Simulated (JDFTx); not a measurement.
## Geometry relaxation, with input and output: Ti (part 1 of 2)

- system: Ti (P6₃/mmc, 2 atoms in the cell)
- method: Kohn-Sham DFT of a periodic cell, PBE, unnamed-code-NC-PBE, no spin polarisation (JDFTx 1.7.0 (patched build))

The structure derives from an entry of the Crystallography Open Database.

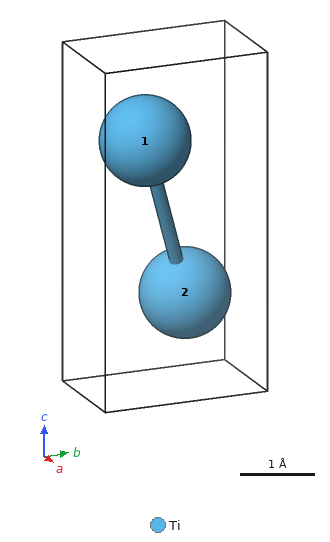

Fig. 1: The starting structure (ball-and-stick view of the cell of the calculation, seen slightly off an axis; atoms are numbered from 1 in the order of the input). An atom can appear more than once, as a periodic image.

### Summary

| quantity | value |
| --- | --- |
| outcome | converged |
| space group (tolerance 0.01 Å) | P6₃/mmc (194) |
| electrons treated | 24 |
| free energy | −3179.9712 eV |
| Fermi energy | 13.363 eV |
| gap on the k-point mesh | none (metallic) |
| pressure | 0.00 GPa |
| final volume | 34.73 Å³ |
| largest force (length of the vector) at the end | under 0.001 eV/Å |
| final cell | a = 2.954 Å, b = 2.954 Å, c = 4.597 Å, α = 90.00°, β = 90.00°, γ = 120.00° |
| hardware | 1 thread of AMD EPYC (Zen 5), 32 GiB of memory available, shared host |

### Notes

Points of doubt noted for this run: coarse mesh. The k-point mesh may be coarse for a cell of this size, so the results may not be converged.

### The input
```
lattice \
    5.5746920676    -2.7873460338     0.0000000000 \
    0.0000000000     4.8278249489     0.0000000000 \
    0.0000000000     0.0000000000     8.8439182632
coords-type Cartesian
ion Ti     2.7873460341     1.6092749828     6.6329386974 1
ion Ti    -0.0000000003     3.2185499661     2.2109795658 1

ion-species pseudo/Ti.upf
elec-cutoff 43 344
elec-ex-corr gga-PBE
kpoint-folding 5 5 3
elec-smearing Fermi 0.0018374661
elec-n-bands 18
electronic-SCF nIterations 100 energyDiffThreshold 1e-09
electronic-minimize nIterations 30 energyDiffThreshold 1e-7
forces-output-coords Cartesian
lattice-minimize nIterations 40 energyDiffThreshold 1e-6

dump-name run.$VAR
dump End Ecomponents EigStats BandEigs Kpoints Forces Stress ElecDensity Dtot KEdensity
```

Launched with:
```bash
jdftx -c 1 -i Ti.in -o Ti.out
```

### Output
```
*************** JDFTx 1.7.0 (patched build) ***************

Input parsed successfully to the following command list (including defaults):
[... the input with its defaults ...]

---------- Setting up symmetries ----------

Found 24 point-group symmetries of the bravais lattice
Found 24 space-group symmetries with basis
Applied RMS atom displacement 3.43188e-10 bohrs to make symmetries exact.

---------- Initializing the Grid ----------
R =
[      5.57469     -2.78735            0  ]
[            0      4.82782            0  ]
[            0            0      8.84392  ]
unit cell volume = 238.022
G =
[    1.12709   0.650726         -0  ]
[          0    1.30145          0  ]
[          0         -0   0.710453  ]
Minimum fftbox size, Smin = [  48  48  76  ]
Chosen fftbox size, S = [  48  48  80  ]

---------- Initializing tighter grid for wavefunction operations ----------
R =
[      5.57469     -2.78735            0  ]
[            0      4.82782            0  ]
[            0            0      8.84392  ]
unit cell volume = 238.022
G =
[    1.12709   0.650726         -0  ]
[          0    1.30145          0  ]
[          0         -0   0.710453  ]
Minimum fftbox size, Smin = [  36  36  56  ]
Chosen fftbox size, S = [  36  36  56  ]

---------- Exchange Correlation functional ----------
Initalized PBE GGA exchange.
Initalized PBE GGA correlation.

---------- Setting up pseudopotentials ----------
Width of ionic core gaussian charges (only for fluid interactions / plotting) set to 0

Reading pseudopotential file 'pseudo/Ti.upf':
  'Ti' pseudopotential, 'PBE' functional
  the unnamed code make-channels, of a published file: Generated using ONCVPSP code by D. R. Hamann

Initialized 1 species with 2 total atoms.

Folded 1 k-points by 5x5x3 to 75 k-points.

---------- Setting up k-points, bands, fillings ----------
Reduced to 10 k-points under symmetry.
Computing the number of bands and number of electrons
Calculating initial fillings.
nElectrons:  24.000000   nBands: 18   nStates: 10

----- Setting up reduced wavefunction bases (one per k-point) -----
average nbasis = 3206.893 , ideal nbasis = 3205.633

---------- Setting up ewald sum ----------
Optimum gaussian width for ewald sums = 2.202643 bohr.
Real space sum over 1521 unit cells with max indices [  6  6  4  ]
Reciprocal space sum over 2057 terms with max indices [  5  5  8  ]

---------- Allocating electronic variables ----------
Initializing wave functions:  linear combination of atomic orbitals
Ti pseudo-atom occupations:   s ( 2 2 )  p ( 6 )  d ( 2 )
	FillingsUpdate:  mu: +0.543073086  nElectrons: 24.000000
LCAOMinimize: Iter:   0  F: -116.7576323807642495  |grad|_K:  1.316e-03  alpha:  1.000e+00
	FillingsUpdate:  mu: +0.533944407  nElectrons: 24.000000
LCAOMinimize: Iter:   1  F: -116.7602267804243610  |grad|_K:  2.917e-05  alpha:  6.858e-01  linmin: -1.184e-02  cgtest:  8.767e-02
LCAOMinimize: Encountered beta<0, resetting CG.
	FillingsUpdate:  mu: +0.533909234  nElectrons: 24.000000
LCAOMinimize: Iter:   2  F: -116.7602281370102020  |grad|_K:  4.299e-06  alpha:  7.230e-01  linmin: -3.092e-03  cgtest:  1.230e-02
	FillingsUpdate:  mu: +0.533906514  nElectrons: 24.000000
LCAOMinimize: Iter:   3  F: -116.7602281729498657  |grad|_K:  2.567e-07  alpha:  8.804e-01  linmin:  1.308e-03  cgtest: -3.383e-02
	FillingsUpdate:  mu: +0.533908070  nElectrons: 24.000000
LCAOMinimize: Iter:   4  F: -116.7602281730607388  |grad|_K:  3.706e-08  alpha:  7.619e-01  linmin:  2.247e-02  cgtest: -8.536e-02
LCAOMinimize: Converged (|Delta F|<1.000000e-06 for 2 iters).

--------- Lattice Minimization ---------

-------- Electronic minimization -----------
Will mix electronic density at each iteration.
	FillingsUpdate:  mu: +0.533908070  nElectrons: 24.000000
	FillingsUpdate:  mu: +0.519994434  nElectrons: 24.000000
SCF: Cycle:  0   F: -116.831299977989033   dF: -7.107e-02   |Residual|: 1.786e-01   |deigs|: 1.331e-02
	FillingsUpdate:  mu: +0.493697618  nElectrons: 24.000000
SCF: Cycle:  1   F: -116.855201309680055   dF: -2.390e-02   |Residual|: 6.540e-02   |deigs|: 4.179e-02
	FillingsUpdate:  mu: +0.478078994  nElectrons: 24.000000
SCF: Cycle:  2   F: -116.860879841315608   dF: -5.679e-03   |Residual|: 3.361e-02   |deigs|: 2.392e-02
	FillingsUpdate:  mu: +0.488182961  nElectrons: 24.000000
SCF: Cycle:  3   F: -116.860724417825608   dF: +1.554e-04   |Residual|: 2.940e-02   |deigs|: 1.605e-02
	FillingsUpdate:  mu: +0.482898711  nElectrons: 24.000000
SCF: Cycle:  4   F: -116.861506742750052   dF: -7.823e-04   |Residual|: 5.737e-03   |deigs|: 8.128e-03
	FillingsUpdate:  mu: +0.482102615  nElectrons: 24.000000
SCF: Cycle:  5   F: -116.861576195843028   dF: -6.945e-05   |Residual|: 9.055e-04   |deigs|: 1.257e-03
	FillingsUpdate:  mu: +0.482404764  nElectrons: 24.000000
SCF: Cycle:  6   F: -116.861584239913071   dF: -8.044e-06   |Residual|: 1.974e-04   |deigs|: 4.564e-04
	FillingsUpdate:  mu: +0.482405998  nElectrons: 24.000000
SCF: Cycle:  7   F: -116.861586542656383   dF: -2.303e-06   |Residual|: 2.408e-04   |deigs|: 7.507e-06
	FillingsUpdate:  mu: +0.482408393  nElectrons: 24.000000
SCF: Cycle:  8   F: -116.861588297863335   dF: -1.755e-06   |Residual|: 4.778e-04   |deigs|: 3.745e-06
	FillingsUpdate:  mu: +0.482348153  nElectrons: 24.000000
SCF: Cycle:  9   F: -116.861588472353134   dF: -1.745e-07   |Residual|: 9.359e-04   |deigs|: 9.212e-05
	FillingsUpdate:  mu: +0.482471224  nElectrons: 24.000000
SCF: Cycle: 10   F: -116.861589351139258   dF: -8.788e-07   |Residual|: 4.535e-04   |deigs|: 1.874e-04
	FillingsUpdate:  mu: +0.482548009  nElectrons: 24.000000
SCF: Cycle: 11   F: -116.861589660606796   dF: -3.095e-07   |Residual|: 8.229e-05   |deigs|: 1.172e-04
	FillingsUpdate:  mu: +0.482552775  nElectrons: 24.000000
SCF: Cycle: 12   F: -116.861589833265327   dF: -1.727e-07   |Residual|: 1.062e-04   |deigs|: 7.603e-06
	FillingsUpdate:  mu: +0.482555773  nElectrons: 24.000000
SCF: Cycle: 13   F: -116.861589886549709   dF: -5.328e-08   |Residual|: 9.295e-05   |deigs|: 4.299e-06
	FillingsUpdate:  mu: +0.482589185  nElectrons: 24.000000
SCF: Cycle: 14   F: -116.861589882970932   dF: +3.579e-09   |Residual|: 2.153e-04   |deigs|: 5.180e-05
	FillingsUpdate:  mu: +0.482614450  nElectrons: 24.000000
SCF: Cycle: 15   F: -116.861589816189905   dF: +6.678e-08   |Residual|: 3.697e-04   |deigs|: 3.871e-05
	FillingsUpdate:  mu: +0.482679702  nElectrons: 24.000000
SCF: Cycle: 16   F: -116.861589370047270   dF: +4.461e-07   |Residual|: 7.493e-04   |deigs|: 9.860e-05
	FillingsUpdate:  mu: +0.482680826  nElectrons: 24.000000
SCF: Cycle: 17   F: -116.861589345003424   dF: +2.504e-08   |Residual|: 7.636e-04   |deigs|: 1.513e-06
	FillingsUpdate:  mu: +0.482530692  nElectrons: 24.000000
SCF: Cycle: 18   F: -116.861589918356984   dF: -5.734e-07   |Residual|: 2.056e-04   |deigs|: 2.255e-04
	FillingsUpdate:  mu: +0.482542734  nElectrons: 24.000000
SCF: Cycle: 19   F: -116.861589930954352   dF: -1.260e-08   |Residual|: 2.161e-04   |deigs|: 1.862e-05
	FillingsUpdate:  mu: +0.482506175  nElectrons: 24.000000
SCF: Cycle: 20   F: -116.861589862662029   dF: +6.829e-08   |Residual|: 2.901e-04   |deigs|: 5.900e-05
	FillingsUpdate:  mu: +0.482527887  nElectrons: 24.000000
SCF: Cycle: 21   F: -116.861589891657871   dF: -2.900e-08   |Residual|: 2.066e-04   |deigs|: 3.104e-05
	FillingsUpdate:  mu: +0.482558324  nElectrons: 24.000000
SCF: Cycle: 22   F: -116.861589930798601   dF: -3.914e-08   |Residual|: 1.025e-04   |deigs|: 4.360e-05
	FillingsUpdate:  mu: +0.482556144  nElectrons: 24.000000
SCF: Cycle: 23   F: -116.861589932711908   dF: -1.913e-09   |Residual|: 9.029e-05   |deigs|: 2.905e-06
	FillingsUpdate:  mu: +0.482562547  nElectrons: 24.000000
SCF: Cycle: 24   F: -116.861589939565519   dF: -6.854e-09   |Residual|: 4.777e-05   |deigs|: 1.017e-05
	FillingsUpdate:  mu: +0.482563371  nElectrons: 24.000000
SCF: Cycle: 25   F: -116.861589940597057   dF: -1.032e-09   |Residual|: 2.528e-05   |deigs|: 1.783e-06
	FillingsUpdate:  mu: +0.482562677  nElectrons: 24.000000
SCF: Cycle: 26   F: -116.861589940994449   dF: -3.974e-10   |Residual|: 2.302e-05   |deigs|: 1.027e-06
	FillingsUpdate:  mu: +0.482562187  nElectrons: 24.000000
SCF: Cycle: 27   F: -116.861589941323189   dF: -3.287e-10   |Residual|: 7.196e-06   |deigs|: 3.508e-07
SCF: Converged (|Delta E|<1.000000e-09 for 2 iters).

Setting wave functions to eigenvectors of Hamiltonian
# Lattice vectors:
R =
[      5.57469     -2.78735            0  ]
[            0      4.82782            0  ]
[            0            0      8.84392  ]
unit cell volume = 238.022

# Strain tensor in Cartesian coordinates:
[            0            0            0  ]
[            0            0            0  ]
[            0            0            0  ]

# Stress tensor in Cartesian coordinates [Eh/a0^3]:
[  3.73815e-05            0            0  ]
[            0  3.73815e-05            0  ]
[            0            0  9.46678e-05  ]

# Ionic positions in cartesian coordinates:
ion Ti   2.787346033800000   1.609274982966666   6.632938697400000 1
ion Ti   0.000000000000000   3.218549965933333   2.210979565800000 1

# Forces in Cartesian coordinates:
force Ti  -0.000000000000000  -0.000000000000000  -0.000000000000000 1
force Ti  -0.000000000000000   0.000000000000000  -0.000000000000000 1

# Energy components:
   Eewald =      -84.5410389958572495
       EH =       24.6387932294488827
     Eloc =      -89.8975476515880558
      Enl =        0.6341913698357031
      Exc =      -17.4843991603620204
 Exc_core =        2.0835971862815685
       KE =       47.7056758442771240
-------------------------------------
     Etot =     -116.8607281779640630
       TS =        0.0008617633591196
-------------------------------------
        F =     -116.8615899413231887

LatticeMinimize: Iter:   0  F: -116.861589941323189  |grad|_K:  4.164e-03

#--- Lowdin population analysis ---
# oxidation-state Ti +0.129 +0.129

-------- Electronic minimization -----------
Will mix electronic density at each iteration.
	FillingsUpdate:  mu: +0.482562187  nElectrons: 24.000000
	FillingsUpdate:  mu: +0.483111846  nElectrons: 24.000000
SCF: Cycle:  0   F: -116.861606624610360   dF: -1.716e-06   |Residual|: 1.306e-04   |deigs|: 1.542e-07
	FillingsUpdate:  mu: +0.483124356  nElectrons: 24.000000
SCF: Cycle:  1   F: -116.861606689722947   dF: -6.511e-08   |Residual|: 6.515e-05   |deigs|: 1.837e-05
	FillingsUpdate:  mu: +0.483137689  nElectrons: 24.000000
SCF: Cycle:  2   F: -116.861606709030752   dF: -1.931e-08   |Residual|: 2.374e-05   |deigs|: 1.994e-05
	FillingsUpdate:  mu: +0.483140933  nElectrons: 24.000000
SCF: Cycle:  3   F: -116.861606716669257   dF: -7.639e-09   |Residual|: 1.606e-05   |deigs|: 4.728e-06
	FillingsUpdate:  mu: +0.483145514  nElectrons: 24.000000
SCF: Cycle:  4   F: -116.861606720118871   dF: -3.450e-09   |Residual|: 2.072e-06   |deigs|: 6.886e-06
	FillingsUpdate:  mu: +0.483145407  nElectrons: 24.000000
SCF: Cycle:  5   F: -116.861606722072807   dF: -1.954e-09   |Residual|: 5.690e-06   |deigs|: 1.749e-07
	FillingsUpdate:  mu: +0.483146329  nElectrons: 24.000000
SCF: Cycle:  6   F: -116.861606722911446   dF: -8.386e-10   |Residual|: 3.034e-06   |deigs|: 1.387e-06
	FillingsUpdate:  mu: +0.483146237  nElectrons: 24.000000
SCF: Cycle:  7   F: -116.861606723485323   dF: -5.739e-10   |Residual|: 8.305e-06   |deigs|: 1.369e-07
SCF: Converged (|Delta E|<1.000000e-09 for 2 iters).

Setting wave functions to eigenvectors of Hamiltonian
LatticeMinimize: 	Wolfe criterion not satisfied: alpha: 1  (E-E0)/|gdotd0|: -0.967693  gdotd/gdotd0: 0.943031 (taking cubic step)

-------- Electronic minimization -----------
Will mix electronic density at each iteration.
	FillingsUpdate:  mu: +0.483146237  nElectrons: 24.000000
	FillingsUpdate:  mu: +0.484245145  nElectrons: 24.000000
SCF: Cycle:  0   F: -116.861637050007118   dF: -7.108e-06   |Residual|: 2.896e-04   |deigs|: 6.459e-07
	FillingsUpdate:  mu: +0.484278210  nElectrons: 24.000000
SCF: Cycle:  1   F: -116.861637169780082   dF: -1.198e-07   |Residual|: 1.375e-04   |deigs|: 4.931e-05
	FillingsUpdate:  mu: +0.484309088  nElectrons: 24.000000
SCF: Cycle:  2   F: -116.861637226371727   dF: -5.659e-08   |Residual|: 4.564e-05   |deigs|: 4.618e-05
	FillingsUpdate:  mu: +0.484309107  nElectrons: 24.000000
SCF: Cycle:  3   F: -116.861637242202633   dF: -1.583e-08   |Residual|: 2.523e-05   |deigs|: 7.474e-07
	FillingsUpdate:  mu: +0.484315735  nElectrons: 24.000000
SCF: Cycle:  4   F: -116.861637254405110   dF: -1.220e-08   |Residual|: 4.153e-06   |deigs|: 9.738e-06
	FillingsUpdate:  mu: +0.484316175  nElectrons: 24.000000
SCF: Cycle:  5   F: -116.861637260251840   dF: -5.847e-09   |Residual|: 1.030e-05   |deigs|: 6.931e-07
	FillingsUpdate:  mu: +0.484317054  nElectrons: 24.000000
SCF: Cycle:  6   F: -116.861637263604905   dF: -3.353e-09   |Residual|: 1.198e-05   |deigs|: 1.319e-06
	FillingsUpdate:  mu: +0.484317197  nElectrons: 24.000000
SCF: Cycle:  7   F: -116.861637264993362   dF: -1.388e-09   |Residual|: 1.676e-05   |deigs|: 2.177e-07
	FillingsUpdate:  mu: +0.484316148  nElectrons: 24.000000
SCF: Cycle:  8   F: -116.861637265368358   dF: -3.750e-10   |Residual|: 2.526e-05   |deigs|: 1.603e-06
	FillingsUpdate:  mu: +0.484314808  nElectrons: 24.000000
SCF: Cycle:  9   F: -116.861637265046923   dF: +3.214e-10   |Residual|: 3.477e-05   |deigs|: 2.028e-06
	FillingsUpdate:  mu: +0.484316544  nElectrons: 24.000000
SCF: Cycle: 10   F: -116.861637265521622   dF: -4.747e-10   |Residual|: 2.780e-05   |deigs|: 2.630e-06
	FillingsUpdate:  mu: +0.484319251  nElectrons: 24.000000
SCF: Cycle: 11   F: -116.861637266205349   dF: -6.837e-10   |Residual|: 1.353e-05   |deigs|: 4.114e-06
SCF: Converged (|Delta E|<1.000000e-09 for 2 iters).

Setting wave functions to eigenvectors of Hamiltonian
# Lattice vectors:
R =
[      5.57082     -2.78541            0  ]
[            0      4.82447            0  ]
[            0            0      8.82836  ]
unit cell volume = 237.273

# Strain tensor in Cartesian coordinates:
[ -0.000694891            0            0  ]
[            0 -0.000694891            0  ]
[            0            0  -0.00175938  ]

# Stress tensor in Cartesian coordinates [Eh/a0^3]:
[  2.70803e-05            0            0  ]
[            0  2.70803e-05            0  ]
[            0            0  8.18681e-05  ]

# Ionic positions in cartesian coordinates:
ion Ti   2.785409132553248   1.608156712510403   6.621268841053671 1
ion Ti   0.000000000000000   3.216313425020807   2.207089613684557 1

# Forces in Cartesian coordinates:
force Ti   0.000000000000000   0.000000000000000  -0.000000000000000 1
force Ti  -0.000000000000000  -0.000000000000000   0.000000000000000 1

# Energy components:
   Eewald =      -84.6291396947219425
       EH =       24.5973729716880563
     Eloc =      -89.7724841631081745
      Enl =        0.6340684820058979
      Exc =      -17.4868269128989589
 Exc_core =        2.0835971865910743
       KE =       47.7126335773655299
-------------------------------------
     Etot =     -116.8607785530785179
       TS =        0.0008587131268296
-------------------------------------
        F =     -116.8616372662053493

LatticeMinimize: Iter:   1  F: -116.861637266205349  |grad|_K:  3.460e-03  alpha:  3.000e+00  linmin: -9.974e-01

#--- Lowdin population analysis ---
# oxidation-state Ti +0.129 +0.129

-------- Electronic minimization -----------
Will mix electronic density at each iteration.
	FillingsUpdate:  mu: +0.484319251  nElectrons: 24.000000
	FillingsUpdate:  mu: +0.491040259  nElectrons: 24.000000
SCF: Cycle:  0   F: -116.861734757632604   dF: -2.891e-04   |Residual|: 1.992e-03   |deigs|: 2.576e-05
	FillingsUpdate:  mu: +0.491272274  nElectrons: 24.000000
SCF: Cycle:  1   F: -116.861739146048293   dF: -4.388e-06   |Residual|: 8.886e-04   |deigs|: 3.465e-04
	FillingsUpdate:  mu: +0.491454165  nElectrons: 24.000000
[... 12 further cycles ...]
SCF: Cycle: 14   F: -116.861741908197430   dF: -4.147e-10   |Residual|: 4.887e-06   |deigs|: 3.906e-06
	FillingsUpdate:  mu: +0.491516488  nElectrons: 24.000000
SCF: Cycle: 15   F: -116.861741908482188   dF: -2.848e-10   |Residual|: 4.489e-06   |deigs|: 1.600e-06
SCF: Converged (|Delta E|<1.000000e-09 for 2 iters).
```
